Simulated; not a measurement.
# Single-point calculation, with input and output: ZrIn₂₆P₂₇ (charge +1) (part 1 of 2)

System: ZrIn₂₆P₂₇ (defect cell, 54 atoms in the cell, total charge +1).
Method: DFT PBE, scalar-relativistic, plane waves, PAW, spin-polarised.

The structure derives from an entry of the Crystallography Open Database.

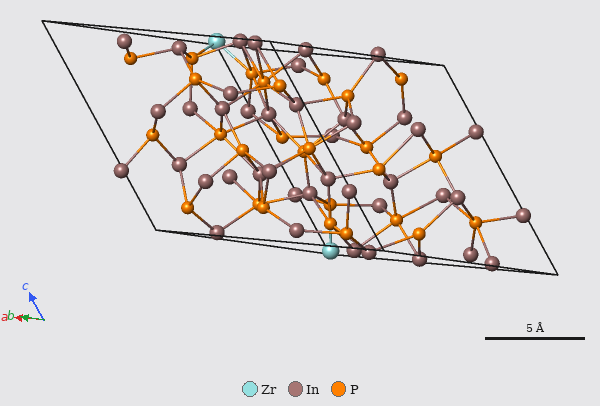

*The structure as given in the input (ball-and-stick view of the cell of the calculation, seen at an oblique angle). An atom can appear more than once, as a periodic image.*

### Summary

| quantity | value |
| --- | --- |
| outcome | converged |
| electrons treated | 484 |
| free energy | −170136.6975 eV |
| Fermi energy | 8.111 eV |
| gap on the k-point mesh | 0.15 eV |
| net moment of the cell | 0.00 μB |
| integrated absolute moment | 0.00 μB |
| largest force (length of the vector) | 0.272 eV/Å |
| hardware | 8 threads of Arm Neoverse V2, 24 GiB of memory available, shared host |
| wall time | 2.1 min (CPU time 16 min) |
| peak memory | 2.5 GiB |

Warnings of the run: starting moments were lost or changed. The cell is charged and computed with a neutralising background, so its energy and pressure depend on the cell and aren't those of a real crystal. The mesh needn't hold the band edges, so the true gap of this method can differ. The k-point mesh may be coarse for a cell of this size, so the results may not be converged.

### Input
```yaml
crystal:
  lattice:
    - [0.0, 8.565, 8.565]
    - [8.565, 0.0, 8.565]
    - [8.565, 8.565, 0.0]
  atoms:
    - { symbol: Zr, position: [-0.0831977307, 0.0966384752, 0.0130022408], spin: 0.5 }
    - { symbol: In, position: [0.013993877, -0.0046414744, 0.2829863369] }
    - { symbol: In, position: [-0.0045502627, 0.0311308887, 0.6798984858] }
    - { symbol: In, position: [0.0371246151, 0.3211321131, 0.0134745409] }
    - { symbol: In, position: [0.0174171803, 0.3377325463, 0.3290163593] }
    - { symbol: In, position: [-0.0203491911, 0.4041262591, 0.6508593474] }
    - { symbol: In, position: [-0.0300528058, 0.6692346909, 0.0292338885] }
    - { symbol: In, position: [-0.0377370688, 0.6838448514, 0.3531089844] }
    - { symbol: In, position: [0.0289789462, 0.7146097155, 0.6414070329] }
    - { symbol: In, position: [0.3526403973, -0.0018491985, 0.0628986366] }
    - { symbol: In, position: [0.3328963867, -0.0048084387, 0.3473145893] }
    - { symbol: In, position: [0.3258292688, -0.0178991926, 0.7210333371] }
    - { symbol: In, position: [0.3485556303, 0.3368521158, 0.0026180221] }
    - { symbol: In, position: [0.3130171188, 0.302584265, 0.379476658] }
    - { symbol: In, position: [0.3574551967, 0.3160482868, 0.6716456984] }
    - { symbol: In, position: [0.3183926781, 0.6692720731, -0.0004497941] }
    - { symbol: In, position: [0.3566170605, 0.6230869015, 0.351535434] }
    - { symbol: In, position: [0.3051525351, 0.6388842022, 0.7091343422] }
    - { symbol: In, position: [0.6749378714, -0.0048246054, -0.0655833202] }
    - { symbol: In, position: [0.662959184, -0.0191519872, 0.267814983] }
    - { symbol: In, position: [0.6821555156, 0.0129446175, 0.5968553276] }
    - { symbol: In, position: [0.6267304025, 0.3394271932, 0.0154938141] }
    - { symbol: In, position: [0.6723185298, 0.36090428, 0.2811628021] }
    - { symbol: In, position: [0.677114364, 0.3414984169, 0.6613103766] }
    - { symbol: In, position: [0.703801159, 0.6388017552, -0.059584876] }
    - { symbol: In, position: [0.6518849558, 0.6307434776, 0.3446814128] }
    - { symbol: In, position: [0.6112410194, 0.6998073161, 0.6535015634] }
    - { symbol: P, position: [0.1392818189, 0.1466931703, 0.2190327519] }
    - { symbol: P, position: [0.0965697156, 0.2291766396, 0.5309855328] }
    - { symbol: P, position: [0.1576830248, 0.097741467, 0.9085857275], spin: 0.5 }
    - { symbol: P, position: [0.163688732, 0.5038362313, 0.1213528116] }
    - { symbol: P, position: [0.171478619, 0.5240486683, 0.427406702] }
    - { symbol: P, position: [0.1578675146, 0.4879686996, 0.7829114915] }
    - { symbol: P, position: [0.1981757389, 0.9071785634, 0.0736951759], spin: 0.5 }
    - { symbol: P, position: [0.2500204695, 0.7811526866, 0.4895634355] }
    - { symbol: P, position: [0.1790928718, 0.8471826795, 0.7880191967], spin: 0.5 }
    - { symbol: P, position: [0.4590526245, 0.1995863345, 0.1935756622] }
    - { symbol: P, position: [0.4476933317, 0.1534914604, 0.547921504] }
    - { symbol: P, position: [0.4527847492, 0.1807647673, 0.8702772814] }
    - { symbol: P, position: [0.5060670951, 0.5594893209, 0.130654629] }
    - { symbol: P, position: [0.5370559926, 0.4368718787, 0.4858196542] }
    - { symbol: P, position: [0.4969580131, 0.5065559764, 0.8130751218] }
    - { symbol: P, position: [0.5435418607, 0.8712458047, 0.1679999971] }
    - { symbol: P, position: [0.5296733187, 0.8247018572, 0.4481082721] }
    - { symbol: P, position: [0.5585993798, 0.8386888976, 0.7831603923] }
    - { symbol: P, position: [0.775713855, 0.1330472592, 0.244164574], spin: 0.5 }
    - { symbol: P, position: [0.8184897292, 0.1443534826, 0.5601421161] }
    - { symbol: P, position: [0.7910556604, 0.1537906965, 0.8659800951], spin: 0.5 }
    - { symbol: P, position: [0.8502806825, 0.4745494724, 0.1988822446] }
    - { symbol: P, position: [0.8009423778, 0.5416153661, 0.5304130228] }
    - { symbol: P, position: [0.8602004065, 0.3821078563, 0.9055582196] }
    - { symbol: P, position: [0.9109359202, 0.8474946651, 0.1332528087], spin: 0.5 }
    - { symbol: P, position: [0.8966321778, 0.8374969872, 0.4833163041] }
    - { symbol: P, position: [0.8498872028, 0.7790076949, 0.8600487136] }
magnetization:
  spin_polarized: true
total_charge: 1
basis:
  ecutwfc: 420
  fft_grid_basis: typed
kpoints:
  mp_grid: { grid: [1, 1, 1] }
hamiltonian:
  xc: pbe
  pseudopotentials: { kind: paw }
scf:
  occupations: { method: gaussian, width: 0.05 }
output:
  forces: true
  stress: false
  eigenvalues: true
  bader: true
  write_density: true
  volumetric_format: npy
  populations: true
```

Launch command:
```bash
dft run input.yaml --threads 8 --pin off --max-ram 16384MiB --backend cpu --events-out ev --progress --plain --runs-dir out
```

### What the program printed
```
Engine: dft, aarch64-unknown-linux-gnu
Pseudopotentials: kind: paw
Pseudopotential: Zr, paw, valence charge 12, recommended cutoff 420 eV (normal), Zr.paw
Pseudopotential: In, paw, valence charge 13, recommended cutoff 420 eV (normal), In.paw
Pseudopotential: P, paw, valence charge 5, recommended cutoff 420 eV (normal), P.paw
Functional definition: PBE
  parameter kappa = 0.804
  parameter beta = 0.06672455060314922
  exchange = pbe_x(kappa = kappa, mu = beta*pi^2/3)
  correlation = pbe_c(beta = beta)
Crystal: 54 atoms, lattice volume = 1256.644 Å³
Basis set: ecut = 420 eV, 24597 PW (Γ), exchange–correlation on 162×162×162 points (8 copies of the dense FFT grid, shifted against one another)
Bands: 298, of which v1, the nominal top of the filled ones, is band 242 counted from 1 (241 counted from 0)
Symmetry: 1 space group operations
Space group: P1 (ITA 1), of the structure as read, at distance tolerance 1.1e-4 Å
Magnetic group: BNS 1.1 (UNI 1), of the structure as read, at distance tolerance 1.1e-4 Å
k-points: 1
Non-local potential: Zr, projectors of the file, l = 0: 3, l = 1: 2, l = 2: 2, l = 3: 2
Non-local potential: In, projectors of the file, l = 0: 2, l = 1: 2, l = 2: 2, l = 3: 2
Non-local potential: P, projectors of the file, l = 0: 2, l = 1: 2, l = 2: 2
PAW form: soft (Blöchl's): semilocal exchange-correlation on the pseudo side does not see the compensation charge
PAW one-centre angular grid: Zr, 590 points (default); XC on 64 Gauss nodes
PAW one-centre angular grid: In, 590 points (default); XC on 64 Gauss nodes
PAW one-centre angular grid: P, 110 points (default); XC on 64 Gauss nodes
Initial density: superposition of atomic densities (chi_scale 0.1, normalization cell, long waves kept (reshape's long-wave potential 0.18 eV rms))
Starting moments: Σ|m| = 3.5 μB on 7 of 54 sites
Initial wavefunctions: pseudopotential atomic-orbital guess
Functional: x = pbe(κ = 0.804, μ = 0.2195149727645171), c = pbe(β = 0.06672455060314922)
SCF iter   1: F=—  HF=-170140.292300 eV  |F-HF|=—  |Δ(HF+E_count)|=         —  Δρ=2.15e-2 (↑1.95e-2 ↓2.15e-2)  dr2=5.68e1  dr2_m=1.84e-1  M=0.124 μB ∫|m|=0.533 μB  β_m=0.30  ethr=3.10e-3  ⟨swp⟩=7.0  Hψ=2282  notcnv=0  defer=68
Mixer restart at iter 1: flushing history
preconditioner: auto → Resta (q_TF=auto, 2.327 Å⁻¹)  ε∞=4.5  [insulator: Δε(μ)=0.109 eV  Ē_g=12.148 eV  σ=0.050 eV  W_gap=0.88  n_scr=282 (ndim 8)  ℏωp=22.9 eV  f_vac=0.000  D(μ)=7.02/eV (n_scr^D=14)  ε∞_Penn≈4.5]
spin=Collinear: Resta preconditioning applied to the charge; magnetization (m = ρ↑ − ρ↓) channel mixes plain (no charge-response kernel on spin).
SCF iter   2: F=—  HF=-170136.102515 eV  |F-HF|=—  |Δ(HF+E_count)|=    4.19e0  Δρ=1.44e-2 (↑1.29e-2 ↓1.44e-2)  dr2=1.85e1  dr2_m=9.81e-2  M=0.068 μB ∫|m|=0.417 μB  β_m=0.50  ethr=3.10e-3  ⟨swp⟩=3.0  Hψ=839  notcnv=0  defer=90
SCF iter   3: F=—  HF=-170136.404917 eV  |F-HF|=—  |Δ(HF+E_count)|=   3.02e-1  Δρ=5.00e-3 (↑4.60e-3 ↓5.00e-3)  dr2=1.38e0  dr2_m=9.28e-3  M=0.020 μB ∫|m|=0.186 μB  β_m=0.68  ethr=3.10e-3  ⟨swp⟩=3.0  Hψ=807  notcnv=0  defer=90
SCF iter   4: F=—  HF=-170136.682074 eV  |F-HF|=—  |Δ(HF+E_count)|=   2.77e-1  Δρ=1.52e-3 (↑1.52e-3 ↓1.46e-3)  dr2=2.98e-1  dr2_m=1.94e-4  M=0.002 μB ∫|m|=0.063 μB  β_m=0.68  ethr=2.86e-4  ⟨swp⟩=3.0  Hψ=910  notcnv=0  defer=92
SCF iter   5: F=—  HF=-170136.679098 eV  |F-HF|=—  |Δ(HF+E_count)|=   2.98e-3  Δρ=6.23e-4 (↑6.20e-4 ↓6.23e-4)  dr2=4.86e-2  dr2_m=1.86e-5  M=-0.001 μB ∫|m|=0.036 μB  β_m=0.71  ethr=6.15e-5  ⟨swp⟩=2.0  Hψ=702  notcnv=0  defer=92
SCF iter   6: F=—  HF=-170136.693619 eV  |F-HF|=—  |Δ(HF+E_count)|=   1.45e-2  Δρ=3.49e-4 (↑3.49e-4 ↓3.38e-4)  dr2=2.15e-2  dr2_m=6.37e-6  M=-0.001 μB ∫|m|=0.021 μB  β_m=0.71  ethr=1.00e-5  ⟨swp⟩=3.0  Hψ=765  notcnv=0  defer=92
SCF iter   7: F=—  HF=-170136.696850 eV  |F-HF|=—  |Δ(HF+E_count)|=   3.23e-3  Δρ=1.71e-4 (↑1.71e-4 ↓1.62e-4)  dr2=4.62e-3  dr2_m=1.96e-6  M=-0.000 μB ∫|m|=0.014 μB  β_m=0.71  ethr=4.44e-6  ⟨swp⟩=2.0  Hψ=678  notcnv=0  defer=92
SCF iter   8: F=—  HF=-170136.697375 eV  |F-HF|=—  |Δ(HF+E_count)|=   5.26e-4  Δρ=7.53e-5 (↑7.53e-5 ↓7.52e-5)  dr2=9.02e-4  dr2_m=6.81e-7  M=-0.000 μB ∫|m|=0.009 μB  β_m=0.68  ethr=9.54e-7  ⟨swp⟩=2.0  Hψ=710  notcnv=0  defer=92
SCF iter   9: F=—  HF=-170136.697444 eV  |F-HF|=—  |Δ(HF+E_count)|=   6.91e-5  Δρ=2.94e-5 (↑2.94e-5 ↓2.88e-5)  dr2=9.46e-5  dr2_m=2.71e-7  M=-0.000 μB ∫|m|=0.006 μB  β_m=0.75  ethr=1.86e-7  ⟨swp⟩=2.0  Hψ=726  notcnv=0  defer=92
SCF iter  10: F=—  HF=-170136.697491 eV  |F-HF|=—  |Δ(HF+E_count)|=   4.67e-5  Δρ=1.43e-5 (↑1.31e-5 ↓1.43e-5)  dr2=2.96e-5  dr2_m=9.38e-8  M=-0.000 μB ∫|m|=0.004 μB  β_m=0.76  ethr=1.96e-8  ⟨swp⟩=2.0  Hψ=762  notcnv=0  defer=92
SCF iter  11: F=—  HF=-170136.697497 eV  |F-HF|=—  |Δ(HF+E_count)|=   6.10e-6  Δρ=6.10e-6 (↑6.10e-6 ↓5.54e-6)  dr2=4.11e-6  dr2_m=3.66e-8  M=0.000 μB ∫|m|=0.003 μB  β_m=0.76  ethr=6.12e-9  ⟨swp⟩=2.0  Hψ=738  notcnv=0  defer=92
SCF iter  12: F=—  HF=-170136.697499 eV  |F-HF|=—  |Δ(HF+E_count)|=   1.40e-6  Δρ=2.29e-6 (↑2.29e-6 ↓2.28e-6)  dr2=3.94e-7  dr2_m=1.40e-8  M=0.000 μB ∫|m|=0.002 μB  β_m=0.85  ethr=8.50e-10  ⟨swp⟩=2.0  Hψ=744  notcnv=0  defer=92
SCF iter  13: F=—  HF=-170136.697499 eV  |F-HF|=—  |Δ(HF+E_count)|=   2.76e-7  Δρ=1.43e-6 (↑1.43e-6 ↓9.09e-7)  dr2=1.67e-7  dr2_m=5.60e-9  M=0.000 μB ∫|m|=0.001 μB  β_m=0.85  ethr=8.15e-11  ⟨swp⟩=3.0  Hψ=1107  notcnv=0  defer=92
SCF iter  14: F=—  HF=-170136.697499 eV  |F-HF|=—  |Δ(HF+E_count)|=   3.21e-8  Δρ=7.21e-7 (↑3.67e-7 ↓7.21e-7)  dr2=2.36e-8  dr2_m=2.13e-9  M=0.000 μB ∫|m|=0.001 μB  β_m=0.90  ethr=3.46e-11  ⟨swp⟩=2.0  Hψ=778  notcnv=0  defer=92
SCF iter  15: F=—  HF=-170136.697499 eV  |F-HF|=—  |Δ(HF+E_count)|=   1.15e-8  Δρ=3.31e-7 (↑3.31e-7 ↓2.86e-7)  dr2=3.74e-9  dr2_m=8.52e-10  M=0.000 μB ∫|m|=0.001 μB  β_m=0.95  ethr=4.87e-12  ⟨swp⟩=13.0  Hψ=3131  notcnv=0
SCF iter  16: F=-170136.697499 eV  HF=-170136.697499 eV  |F-HF|=1.57e-9  |Δ(HF+E_count)|=   3.35e-9  Δρ=1.97e-7 (↑1.97e-7 ↓1.91e-7)  dr2=2.30e-9  dr2_m=3.28e-10  M=0.000 μB ∫|m|=0.000 μB  ethr=1.00e-12  ⟨swp⟩=3.0  Hψ=1180  notcnv=0
SCF 1 converged in 16 iterations: F = -170136.697499 eV  dr2 = 2.30e-9
  greatest PAW one-centre occupation: 0.996 electrons in one spin orbital (limit 2), on the Zr atom at site 0 (counted from 0), in its partial waves of l = 0
```

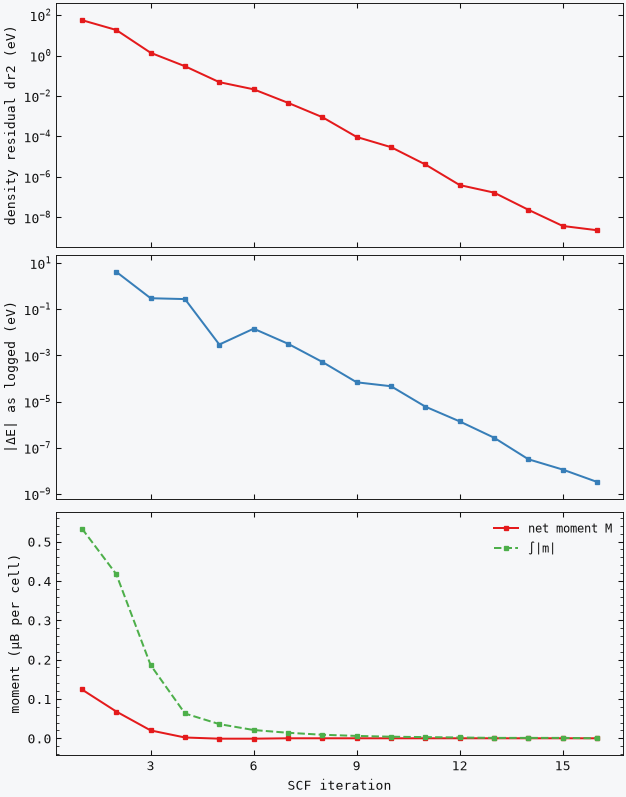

*Convergence of the self-consistent field: density residual dr2, size of the energy change and magnetic moment against the SCF iteration.*

The residual falls at every step. The net moment goes from 0.1 to 0.0 μB per cell, and ∫|m| falls to zero.

```
iteration 16: the least curvature of the free energy that was read at this close is 0.267 (0.429 in the run's own bands): not negative
WARN: the starting moments were not kept: the SCF closed with an absolute magnetisation of 4.3e-4 μB, where they sum to 3.5 μB in size (7 sites). That is at most 0.1 of that sum. Measured as dr2_m measures the in/out step, that magnetisation stands 2.3e-9 eV from none, at or under the dr2_threshold of 1.0e-7 eV: it is no larger than a step whose dr2_m would equal this threshold. The system may hold no moment; this SCF shows only that its start led to no more than that. To try another start: raise the starting moments (crystal.atoms[].spin, magnetization.per_species, magnetization.initial_magnetization, or on a non-collinear deck that types none of these the spinor_matrix: blocks that start its atoms; where the total moment is fixed, keep their sum and leave initial_magnetization as it is; typed ones take the place of any that the run laid by itself, positive ones on a crystal's lanthanoids without a Hubbard term where scf.initial_density.shell_occupations: [] is typed) or, if the notice of its spin-set hold's release reads "site moments contracting" or "site moments show no strong build", lengthen the hold (scf.mixing.spin_hold: { on: { confirm: 4 } }). Each may lead to a state that holds a moment. A second SCF, from the converged charge density, with the starting moments and any scf.initial_density.shell_occupations laid on it anew, would have followed, and was not run: the deck does not ask for one (magnetization.retry_lost_moments is false, the default). To let it run, set magnetization.retry_lost_moments: true and run the deck again, where that key's refused combinations let it; where memory then withholds it, that run's warning says so.
SCF converged after 16 iterations
Magnetization: 0.0000 μB (242.0000 up, 242.0000 down)
Absolute magnetization: 0.0004 μB (∫|ρ↑−ρ↓|, with the PAW one-centre terms)
Spin contamination: 0.0000 ħ² per cell (⟨S²⟩ above its minimum at these occupations)
Per-site moments (μB) at R_I (Å): [(1.4341298267573425e-6, 1.043208644135172), (-1.2106054593135501e-6, 1.0266275442139914), (-8.824304571951383e-7, 1.0650647883147684), (-1.932367772591568e-7, 1.0991265560154462), (-1.3671388441278233e-6, 1.051761385443114), (-2.1259031008618966e-7, 1.0616670714386356), (-4.0074400783304246e-7, 1.0438893053440577), (1.9129353796104796e-7, 1.0558827142089662), (-1.5448709770451553e-7, 1.0341842160095525), (5.674136109057441e-8, 1.0439463833291995), (4.401925967958706e-8, 1.0837741896980455), (-7.120385981838747e-8, 1.051806560754178), (-2.420632220771235e-7, 1.0380745034795158), (1.4720314851825145e-7, 1.0415290864141677), (-9.2321017449613e-7, 1.0499090268192324), (-8.926402155952127e-6, 1.1474342767687131), (-1.6865691675316016e-6, 1.0675962119766567), (-4.1929817006471256e-7, 1.0541923384557963), (-1.0262686609644707e-6, 1.0353981263265775), (-8.343986010991758e-7, 1.0394872511938134), (2.4638898238789507e-7, 1.063316626482512), (-2.757253435259431e-7, 1.0949254653273504), (-9.632349836997783e-7, 1.042591976012618), (-1.5261835159223438e-6, 1.0815882030004182), (-1.626598117285617e-7, 1.0546990205128866), (-1.3855725895291183e-6, 1.0828617156056666), (1.9743400398074833e-6, 1.0273184968742983), (8.196542678954073e-7, 1.0475837639620011), (1.7244517288394437e-6, 1.051761385443114), (1.9912434807046347e-6, 0.9038095213393209), (-5.225786885483693e-6, 1.0380745034795158), (-3.311551754108024e-6, 1.046431212199296), (-5.850646505557972e-7, 1.052595682378393), (2.3224134719127765e-6, 0.9038095213393209), (4.447092156239292e-6, 1.0541923384557963), (-3.7606873892212125e-6, 1.0617085762133236), (1.2766863140983884e-7, 1.0415290864141677), (9.970741583888737e-7, 1.0499090268192324), (-1.938010587031502e-6, 1.0401272508911106), (-2.8197112432728887e-6, 1.0546990205128866), (-2.9884781424888155e-6, 1.042591976012618), (1.224091497445347e-7, 1.070519333906629), (2.9541210381591235e-5, 1.0460332355229176), (1.681504217562725e-5, 1.0394872511938134), (1.8199373878862134e-6, 1.0329778579815394), (-1.185387284788559e-6, 1.06019894985617), (-2.0846684180516447e-5, 1.063316626482512), (2.140492632727402e-6, 1.0353981263265775), (1.8963502545425287e-7, 1.055988311329628), (2.0863257337967373e-6, 1.0273184968742983), (-2.974813650619985e-7, 1.0742239914702232), (8.099542821109071e-6, 1.0558827142089662), (3.91547441143067e-6, 1.0266275442139914), (6.633809860434802e-7, 1.0438893053440577)]
```
